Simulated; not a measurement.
System: TiO₂, space group I4_1/amd (No. 141).

Structure:
```xyz
6
Lattice="-1.9089 1.9089 4.8884 1.9089 -1.9089 4.8884 1.9089 1.9089 -4.8884" Properties=species:S:1:pos:R:3 pbc="T T T"
Ti    0.0000    0.0000    0.0000
Ti    0.0000    1.9089    2.4442
O     0.0000    0.0000    2.0069
O     0.0000    1.9089    4.4511
O     0.0000    1.9089    0.4372
O     0.0000    0.0000    7.7698
```

Calculation: all atoms of one element of a crystal moved along a line, all else fixed, by plane-wave density functional theory with PAW datasets, free energies less that of the undisturbed cell; scalar-relativistic. Level: PBE+U, no spin polarisation.

```json
{"setting": "wave cutoff", "value": "420 eV"}
{"setting": "k mesh", "value": "8×8×8"}
{"setting": "occupations", "value": "Gaussian"}
{"setting": "smearing width", "value": "0.05 eV"}
{"setting": "k shift", "value": "(0, 0, 0) (mesh steps)"}
{"setting": "start", "value": "relaxed"}
{"setting": "moved element", "value": "O"}
{"setting": "direction", "value": "(0, 1, 0) (Cartesian unit vector)"}
```

The points at displacement −0.225, −0.075, 0.15 and 0.3 follow from computed ones by symmetry.

What does the calculation give for the energy change and force along the direction (sum over moved atoms) against displacement? The displacement takes the values −0.3000, −0.2250, −0.1500, −0.0750, 0.0000, 0.0375, 0.0750, 0.1125, 0.1500, 0.1875, 0.2250, 0.2625, 0.3000 Å.

The energy rises on both sides of the starting structure, which is therefore the lowest of these points. The energy change is 0.9204 eV/cell at displacement −0.3000 Å and 0.9204 eV/cell at 0.3000 Å; the lowest computed point is at displacement 0.0000 Å (0.0000 eV/cell). The force along the direction (sum over moved atoms) falls from 9.0 eV/Å at displacement −0.3000 Å to −9.0 eV/Å at 0.3000 Å, and changes sign near 0.000 Å. The harmonic force constant k (E = k x²/2 near the start) is 10.5 eV/Å².

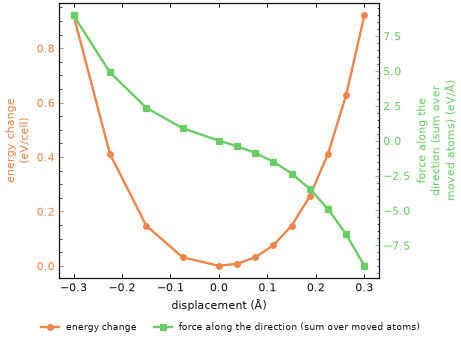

Cost: 9 of the runs behind this (PBE+U single point; inputs of 6 atoms) needed 9.7 to 38 s of wall time each (median 24 s), on one thread of Arm Neoverse V2. Launch command: `dft run input.yaml --threads 1 --pin off --max-ram 2560MiB --backend cpu --events-out ev --progress --plain --runs-dir out`. The hosts were shared with other jobs. The program was a development build.
